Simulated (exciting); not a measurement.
## A series of single points on Sb

System: Sb (R-3m, 2 atoms in the cell).
Method: Kohn-Sham DFT of a periodic cell, PBEsol, all-electron LAPW+lo, shipped species files, no spin polarisation (exciting sodium).

The 7 runs differ only in the geometry, by an even scaling of the cell at fixed fractional positions. The structure derives from an entry of the Crystallography Open Database.

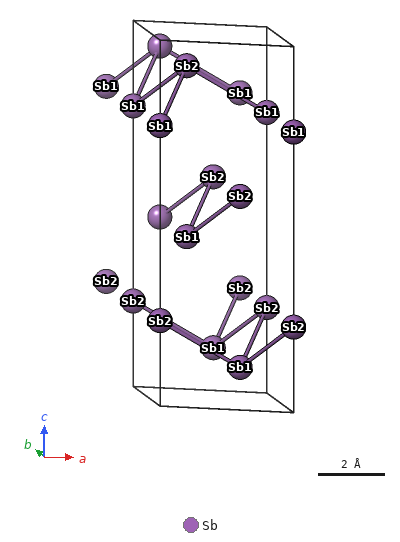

Figure 1. The structure of run 4 (ball-and-stick view of the cell 3 times as large as that of the calculation, set on its symmetry axes, repeated 1 × 2 × 1, seen slightly off an axis; atoms are numbered from 1 in the order of the input).

**Input of run 4**
```
<input>
  <title>Sb</title>
  <structure speciespath="./" tshift="false">
    <crystal scale="1">
      <basevect>4.070848017669 2.350305198853 7.101590776344</basevect>
      <basevect>-4.070848017669 2.350305198853 7.101590776344</basevect>
      <basevect>0.000000000000 -4.700610397707 7.101590776344</basevect>
    </crystal>
    <species speciesfile="Sb.xml" rmt="2.3">
      <atom coord="0.766510000000 0.766510000000 0.766510000000"/>
      <atom coord="0.233490000000 0.233490000000 0.233490000000"/>
    </species>
  </structure>
  <groundstate do="fromscratch" ngridk="8 8 8" rgkmax="9" gmaxvr="14" lmaxapw="10" lmaxmat="10" lmaxvr="8" xctype="GGA_PBE_SOL" stype="Fermi Dirac" swidth="0.00183747" nempty="10" ValenceRelativity="iora*" epsengy="1e-05" epspot="1e-05" maxscl="60" tforce="true" outputlevel="normal"/>
</input>
```

Command:
```bash
OMP_NUM_THREADS=1 exciting_smp
```

Lattice vectors (Å) and fractional positions of run 4:
```
   2.154200    1.243728    3.758000
  -2.154200    1.243728    3.758000
   0.000000   -2.487456    3.758000
Sb  0.766510  0.766510  0.766510
Sb  0.233490  0.233490  0.233490
```

Run 2 has the same physical settings and fractional positions; its lattice vectors (Å) are:
```
   2.125086    1.226919    3.707210
  -2.125086    1.226919    3.707210
   0.000000   -2.453838    3.707210
```

**Results, with one run withheld**

```csv
run,volume per atom (Å³),"free energy per atom, from the lowest run given (meV)"
1,28.393,22.22
2,28.998,?
3,29.602,2.39
4,30.206,0.00
5,30.810,2.32
6,31.414,8.32
7,32.018,17.72
```

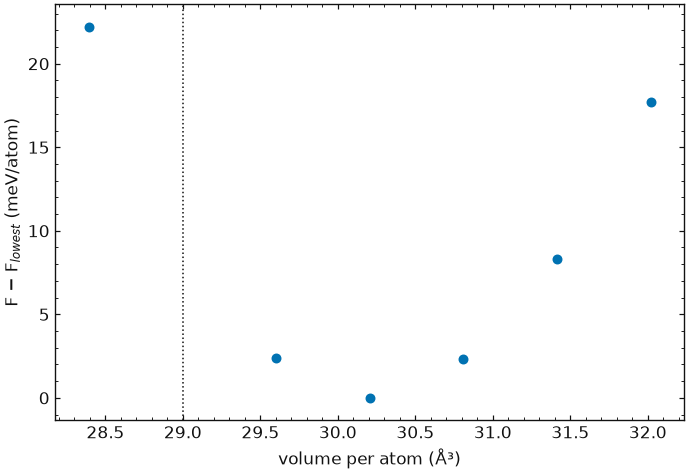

Figure 2. Free energy per atom of the runs given; the dotted line marks run 2.

What should run 2 give?

A cubic polynomial in V^(−2/3) (the Birch–Murnaghan form), fitted to the 6 runs given, misses them by at most 0.11 meV per atom. With x = V^(−2/3) − 0.10274 Å⁻², it reads F = 0.28299 − 883.24 x + 1.1484e+06 x² + 6.3518e+06 x³ (meV per atom). At run 2 it gives 9.47 meV per atom, and the run itself gives 9.45. The fit has its minimum at 30.197 Å³ per atom, where V d²F/dV² gives 58 GPa. Cell shape and fractional positions are held, so this is the stiffness under even scaling; the relaxed bulk modulus wasn't computed.

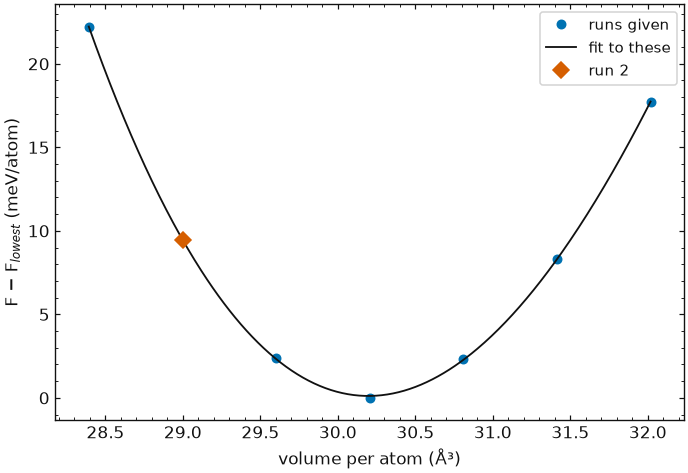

Figure 3. The fit and the withheld run.

**Some lines of the output (run 2)**
```
[...]
 Absolute change in total energy   (target) :  0.274923E-03  ( 0.100000E-04)
 Total energy                               :    -12961.66445818
 Fermi energy                               :         0.26400345
 DOS at Fermi energy (states/Ha/cell)       :        10.15251423
 Absolute change in total energy   (target) :  0.152573E-04  ( 0.100000E-04)
 Total energy                               :    -12961.66445993
 Fermi energy                               :         0.26400344
 DOS at Fermi energy (states/Ha/cell)       :        10.15251340
 Absolute change in total energy   (target) :  0.174915E-05  ( 0.100000E-04)
 Total energy                               :    -12961.66445799
 DOS at Fermi energy (states/Ha/cell)       :        10.15251436
 Absolute change in total energy   (target) :  0.193819E-05  ( 0.100000E-04)
 Total energy                               :    -12961.66445808
 DOS at Fermi energy (states/Ha/cell)       :        10.15251418
```

Wall time of the runs with 2 atoms in the input: PBEsol equation of state (6 runs), 3.1 to 3.8 min each; PBEsol single point, 3.6 min. They ran on one thread of Arm Neoverse V1. This isn't a like-for-like benchmark. The hosts were shared with other jobs.
